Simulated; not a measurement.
# Two runs on MoS2

System: MoS2 (P1, 9 atoms in the cell).
Method of run A: DFT, PBEsol, plane waves, PAW, spin-polarised.

The structure derives from a Materials Project entry. Text and figures count atoms from 1; the logs count them from 0 in places.

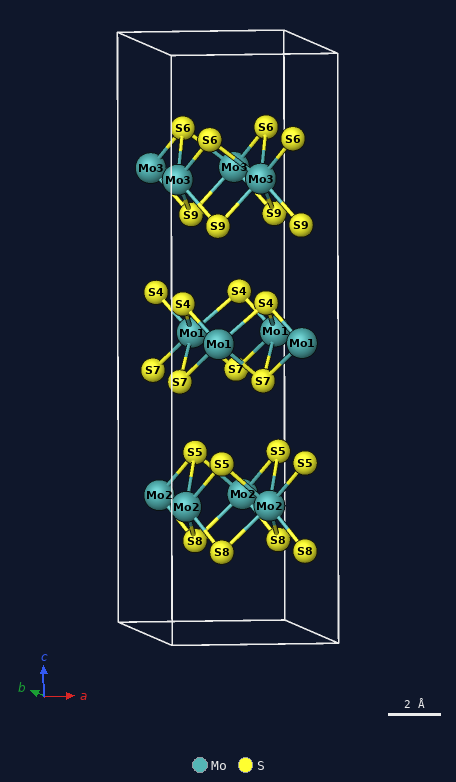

**Figure 1.** The structure (ball-and-stick view of the 2 × 2 repeat of the cell, with the vacuum cut short, seen slightly off an axis; atoms are numbered from 1 in the order of the input). An atom can appear more than once, as a periodic image. Near neighbours in the periodic cell (some may lie outside the picture): Mo has 6 S at 2.30 to 2.77 Å; S has 3 Mo at 2.30 to 2.77 Å.

**Input file, run A**
```yaml
crystal:
  lattice:
    - [3.2851251187, 0.1063354837, 0.0535642835]
    - [-1.5504733292, 2.7250369715, 0.0071333407]
    - [0.4777696715, 0.3493097, 28.7346950446]
  atoms:
    - { symbol: Mo, position: [0.674500072, 0.3362772748, 0.0022728766] }
    - { symbol: Mo, position: [0.3791092571, 0.6433037994, 0.7742825696] }
    - { symbol: Mo, position: [0.2707578004, 0.6065149675, 0.2246331505] }
    - { symbol: S, position: [0.3545253583, 0.6765108708, 0.0525557048] }
    - { symbol: S, position: [0.728098299, 0.3898438078, 0.8365309495] }
    - { symbol: S, position: [0.5742539388, 0.3482309771, 0.2831655153] }
    - { symbol: S, position: [0.308083927, 0.6517265141, 0.9460058132] }
    - { symbol: S, position: [0.7114449654, 0.3475225659, 0.7160441982] }
    - { symbol: S, position: [0.6658930486, 0.333402556, 0.1645092223] }
basis:
  ecutwfc: 420
kpoints:
  mp_grid: { grid: [12, 12, 1] }
hamiltonian:
  xc: pbesol
scf:
  occupations: { method: gaussian, width: 0.05 }
  mixing: { preconditioner: resta }
output:
  forces: true
  eigenvalues: true
  stress: true
magnetization:
  spin_polarized: true
```

Command:
```bash
dft run input.yaml --threads 2 --pin off --max-ram 5120MiB --backend cpu --events-out ev --progress --plain --runs-dir out
```

Hardware: 2 threads of Intel Xeon @ 2.50GHz (Skylake/Cascade Lake), 189 GiB of memory available, shared host.

**Output, shortened to warnings, some set-up lines, iterations and results (run A)**
```
Basis set: ecut = 420 eV, 5151 PW (Γ), exchange–correlation on 48×48×400 points (8 copies of the dense FFT grid, shifted against one another)
Symmetry: 1 space group operations
k-points: 74 of 144 (time reversal used)
Initial density: superposition of atomic densities (neutral atoms: chi_scale 0, normalization atom)
[...]
SCF iter   1: F=—  HF=-20013.041674 eV  |F-HF|=—  |Δ(HF+E_count)|=         —  Δρ=3.71e-2 (↑3.71e-2 ↓3.71e-2)  dr2=2.51e1  dr2_m=0.00e0  M=0.000 μB ∫|m|=0.000 μB  β_m=0.30  …
SCF iter   2: F=—  HF=-20008.667559 eV  |F-HF|=—  |Δ(HF+E_count)|=    4.37e0  Δρ=1.36e-2 (↑1.36e-2 ↓1.36e-2)  dr2=2.49e0  dr2_m=0.00e0  M=0.000 μB ∫|m|=0.000 μB  β_m=0.33  …
SCF iter   3: F=—  HF=-20001.088367 eV  |F-HF|=—  |Δ(HF+E_count)|=    7.58e0  Δρ=3.05e-2 (↑3.05e-2 ↓2.90e-2)  dr2=2.77e0  dr2_m=1.95e0  M=6.623 μB ∫|m|=6.625 μB  ethr=3.10e-3 …
SCF iter   4: F=—  HF=-20006.952568 eV  |F-HF|=—  |Δ(HF+E_count)|=         —  Δρ=2.97e-2 (↑2.97e-2 ↓2.55e-2)  dr2=9.91e-1  dr2_m=1.65e0  M=0.050 μB ∫|m|=0.870 μB  β_m=0.33  …
SCF iter   5: F=—  HF=-20007.442364 eV  |F-HF|=—  |Δ(HF+E_count)|=   4.90e-1  Δρ=2.05e-2 (↑2.05e-2 ↓1.79e-2)  dr2=4.24e-1  dr2_m=7.96e-1  M=0.011 μB ∫|m|=0.676 μB  β_m=0.66  …
[... 11 lines ...]
SCF iter  17: F=-20007.932126 eV  HF=-20007.932126 eV  |F-HF|=1.85e-8  |Δ(HF+E_count)|=   8.33e-9  Δρ=8.20e-7 (↑8.20e-7 ↓8.20e-7)  dr2=2.39e-8  dr2_m=0.00e0  M=0.000 μB …
SCF iter  18: F=-20007.932125 eV  HF=-20007.932126 eV  |F-HF|=1.67e-6  |Δ(HF+E_count)|=   1.64e-7  Δρ=5.40e-6 (↑5.40e-6 ↓5.40e-6)  dr2=1.74e-6  dr2_m=0.00e0  M=0.000 μB …
SCF iter  19: F=-20007.932126 eV  HF=-20007.932126 eV  |F-HF|=1.02e-7  |Δ(HF+E_count)|=   1.55e-7  Δρ=1.16e-6 (↑1.16e-6 ↓1.16e-6)  dr2=1.05e-7  dr2_m=0.00e0  M=0.000 μB …
SCF iter  20: F=-20007.932126 eV  HF=-20007.932126 eV  |F-HF|=6.29e-9  |Δ(HF+E_count)|=   8.09e-9  Δρ=2.60e-7 (↑2.60e-7 ↓2.60e-7)  dr2=6.50e-9  dr2_m=0.00e0  M=0.000 μB …
SCF 1 converged in 20 iterations: F = -20007.932126 eV  dr2 = 6.50e-9
SCF converged after 20 iterations
an eigenvalue changed by more than its tolerance at an iteration that met the thresholds in force, so the SCF went on 2 times, its first undamped step at iteration 17: the last check found none over its tolerance
Magnetization: 0.0000 μB (39.0000 up, 39.0000 down)
Absolute magnetization: 0.0000 μB (∫|ρ↑−ρ↓|)
Spin contamination: 0.0000 ħ² per cell (⟨S²⟩ above its minimum at these occupations)
Per-site moments (μB) at R_I (Å): [(0.0, 0.9488969095240235), (0.0, 0.9841427173825468), (0.0, 0.9526315348042932), (0.0, 0.9488969095240235), (0.0, 1.0206092066878951), (0.0, 0.9526315348042932), (0.0, 0.991046687964236), (0.0, 0.9841427173825468), (0.0, 1.035969448424765)]
Free energy (F): -20007.932126 eV
Harris-Foulkes:  -20007.932126 eV  (|F-HF|=6.29e-9)
Internal energy: -20007.932126 eV  (E = F + TS)
E sigma→0 (E₀):  -20007.932126 eV
Fermi energy:    4.824632 eV
--- Per-component energies (eV) ---
  E_band       = -943.728092
  E_kinetic    = 1943.531404
  E_local      = -41004.947736  (includes V_loc(G=0)·N_el)
  E_nonlocal   = 603.805279
  E_hartree    = 19588.009882
  E_xc         = -1116.341212
  E_vxc        = -1199.582415  (∫ρ·V_xc dr)
  E_paw        = -12934.344738  (= ΣΔE_a)
  E_vpaw       = -462.561578  (= ΣTr[D̂ρ^β])
  E_aug_tail   = 0.000125  (compensation charges beyond the density's cutoff)
  E_ewald      = 12911.355276
  E_core_change = 0.999594  (= ΣΔE_core)
  E_smearing   = -0.000000  (= −TS)
  E_closure    = 0.000000  (closes the sum)
  Σ components = -20007.932126   (vs F -20007.932126, Δ=0.00e0)
--- Forces (eV/Å), atoms counted from 1 ---
  atom   1  Mo     0.08611732    -0.03394157    -2.66191090
  atom   2  Mo    -0.83776594     1.80064648     0.84922317
  atom   3  Mo    -0.93795257     2.41138562    -1.02275092
  atom   4  S     -1.02723938    -0.60294810     1.52643231
  atom   5  S      0.13091425    -1.14416490    -3.01089388
  atom   6  S      1.30631670    -1.54161092    -1.69868686
  atom   7  S      0.94492542     0.63458162     1.12776455
  atom   8  S      0.70509847    -0.65598157     2.19144977
  atom   9  S     -0.37041728    -0.86796752     2.69937000
  max |Σ_I F_I| component: 3.01e-6 eV/Å
--- Stress (GPa, compression-positive) ---
       -8.376702      -3.476364      -0.860433
       -3.476364      -6.260837      -2.532629
       -0.860433      -2.532629     -10.151077
  P = ⅓ Tr σ = -8.2629 GPa (-82.629 kbar)
```

For run B the input was changed thus:
```diff
-  mixing: { preconditioner: resta }
-magnetization:
-  spin_polarized: true
```

How does run B compare with run A?

The energy is the same within 0.01 meV per atom. The SCF takes 12 iterations against 20. On the same kind of shared host run B took about 0.4 times as long.

**Output, shortened to warnings, some set-up lines, iterations and results (run B)**
```
Basis set: ecut = 420 eV, 5151 PW (Γ), exchange–correlation on 48×48×400 points (8 copies of the dense FFT grid, shifted against one another)
Symmetry: 1 space group operations
k-points: 74 of 144 (time reversal used)
Initial density: superposition of atomic densities (neutral atoms: chi_scale 0, normalization atom), corrected by the library's trained network
[...]
SCF iter   1: F=—  HF=-20007.946038 eV  |F-HF|=—  |Δ(HF+E_count)|=         —  Δρ=5.87e-3  dr2=2.65e-1  ethr=1.77e-3  ⟨swp⟩=9.5  Hψ=17188  notcnv=0
SCF iter   2: F=—  HF=-20007.935297 eV  |F-HF|=—  |Δ(HF+E_count)|=   1.07e-2  Δρ=3.61e-3  dr2=6.16e-2  ethr=3.40e-4  ⟨swp⟩=2.0  Hψ=4717  notcnv=0  defer=113
SCF iter   3: F=—  HF=-20007.932132 eV  |F-HF|=—  |Δ(HF+E_count)|=   3.17e-3  Δρ=1.89e-3  dr2=1.40e-2  ethr=7.89e-5  ⟨swp⟩=2.0  Hψ=4763  notcnv=0  defer=49
SCF iter   4: F=—  HF=-20007.932710 eV  |F-HF|=—  |Δ(HF+E_count)|=   5.78e-4  Δρ=1.02e-3  dr2=6.72e-3  ethr=1.79e-5  ⟨swp⟩=2.1  Hψ=4512  notcnv=0  defer=49
SCF iter   5: F=—  HF=-20007.932234 eV  |F-HF|=—  |Δ(HF+E_count)|=   4.77e-4  Δρ=2.78e-4  dr2=5.85e-4  ethr=8.61e-6  ⟨swp⟩=2.1  Hψ=4256  notcnv=0  defer=49
SCF iter   6: F=—  HF=-20007.932178 eV  |F-HF|=—  |Δ(HF+E_count)|=   5.60e-5  Δρ=1.59e-4  dr2=2.41e-4  ethr=7.50e-7  ⟨swp⟩=2.1  Hψ=5032  notcnv=0  defer=48
SCF iter   7: F=—  HF=-20007.932142 eV  |F-HF|=—  |Δ(HF+E_count)|=   3.55e-5  Δρ=8.86e-5  dr2=4.64e-5  ethr=3.09e-7  ⟨swp⟩=2.2  Hψ=4964  notcnv=0  defer=48
SCF iter   8: F=—  HF=-20007.932127 eV  |F-HF|=—  |Δ(HF+E_count)|=   1.53e-5  Δρ=4.70e-5  dr2=1.42e-5  ethr=5.94e-8  ⟨swp⟩=2.0  Hψ=4808  notcnv=0  defer=47
SCF iter   9: F=—  HF=-20007.932126 eV  |F-HF|=—  |Δ(HF+E_count)|=   7.36e-7  Δρ=1.55e-5  dr2=2.64e-6  ethr=1.82e-8  ⟨swp⟩=2.0  Hψ=4455  notcnv=0  defer=47
SCF iter  10: F=—  HF=-20007.932126 eV  |F-HF|=—  |Δ(HF+E_count)|=   3.35e-8  Δρ=9.40e-6  dr2=7.55e-7  ethr=3.38e-9  ⟨swp⟩=2.0  Hψ=4760  notcnv=0  defer=45
SCF iter  11: F=—  HF=-20007.932126 eV  |F-HF|=—  |Δ(HF+E_count)|=   1.23e-8  Δρ=4.62e-6  dr2=1.37e-7  ethr=9.68e-10  ⟨swp⟩=2.0  Hψ=4870  notcnv=0  defer=45
SCF iter  12: F=-20007.932126 eV  HF=-20007.932126 eV  |F-HF|=4.35e-9  |Δ(HF+E_count)|=   2.07e-8  Δρ=2.65e-6  dr2=3.49e-8  ethr=1.28e-10  ⟨swp⟩=8.3  Hψ=13610  notcnv=0
SCF 1 converged in 12 iterations: F = -20007.932126 eV  dr2 = 3.49e-8
SCF converged after 12 iterations
Free energy (F): -20007.932126 eV
Harris-Foulkes:  -20007.932126 eV  (|F-HF|=4.35e-9)
Internal energy: -20007.932126 eV  (E = F + TS)
E sigma→0 (E₀):  -20007.932126 eV
Fermi energy:    4.824480 eV
--- Per-component energies (eV) ---
  E_band       = -943.737352
  E_kinetic    = 1943.532451
  E_local      = -41004.957801  (includes V_loc(G=0)·N_el)
  E_nonlocal   = 603.806158
  E_hartree    = 19588.018564
  E_xc         = -1116.341269
  E_vxc        = -1199.582496  (∫ρ·V_xc dr)
  E_paw        = -12934.345223  (= ΣΔE_a)
  E_vpaw       = -462.562110  (= ΣTr[D̂ρ^β])
  E_aug_tail   = 0.000125  (compensation charges beyond the density's cutoff)
  E_ewald      = 12911.355276
  E_core_change = 0.999594  (= ΣΔE_core)
  E_smearing   = -0.000000  (= −TS)
  E_closure    = -0.000000  (closes the sum)
  Σ components = -20007.932126   (vs F -20007.932126, Δ=0.00e0)
--- Forces (eV/Å), atoms counted from 1 ---
  atom   1  Mo     0.08611683    -0.03394129    -2.66191302
  atom   2  Mo    -0.83776114     1.80064422     0.84921194
  atom   3  Mo    -0.93794923     2.41138509    -1.02275399
  atom   4  S     -1.02723737    -0.60294723     1.52641972
  atom   5  S      0.13091294    -1.14416302    -3.01090327
  atom   6  S      1.30631136    -1.54160869    -1.69871349
  atom   7  S      0.94492546     0.63458152     1.12776321
  atom   8  S      0.70509417    -0.65598142     2.19146871
  atom   9  S     -0.37041793    -0.86796663     2.69937172
  max |Σ_I F_I| component: 4.85e-5 eV/Å
--- Stress (GPa, compression-positive) ---
       -8.376780      -3.476355      -0.860434
       -3.476355      -6.260926      -2.532631
       -0.860434      -2.532631     -10.151094
  P = ⅓ Tr σ = -8.2629 GPa (-82.629 kbar)
```

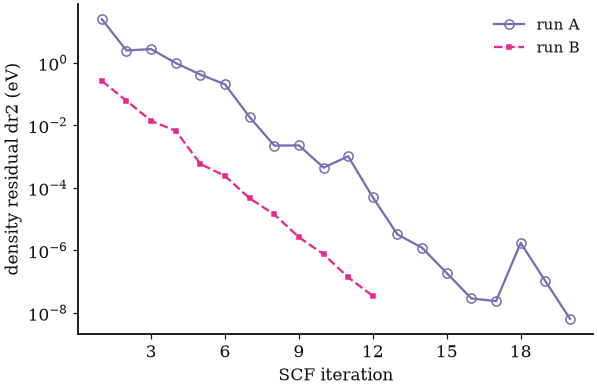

**Figure 2.** Convergence of the two runs: density residual dr2 against the SCF iteration. Run A takes 20 iterations in all, and run B takes 12.

**The two runs side by side**

```csv
quantity,run A,run B
outcome,converged,converged
free energy per atom (eV),−2223.1036,−2223.1036
gap on the mesh (eV),0.67,0.67
net moment of the cell (μB),0.00,–
absolute moment of the cell (μB),0.00,–
pressure (GPa),−8.26,−8.26
largest force (eV/Å),3.224,3.224
SCF iterations,20,12
irreducible k-points,74,74
plane waves at Γ,5151,5151
wall time (shared host),3.2 min,76 s
```

For both runs: The cell is under a tension of 8.3 GPa at this level, so it is not at its volume of zero pressure. For run A: Warnings: spin is on but no starting moments are given.
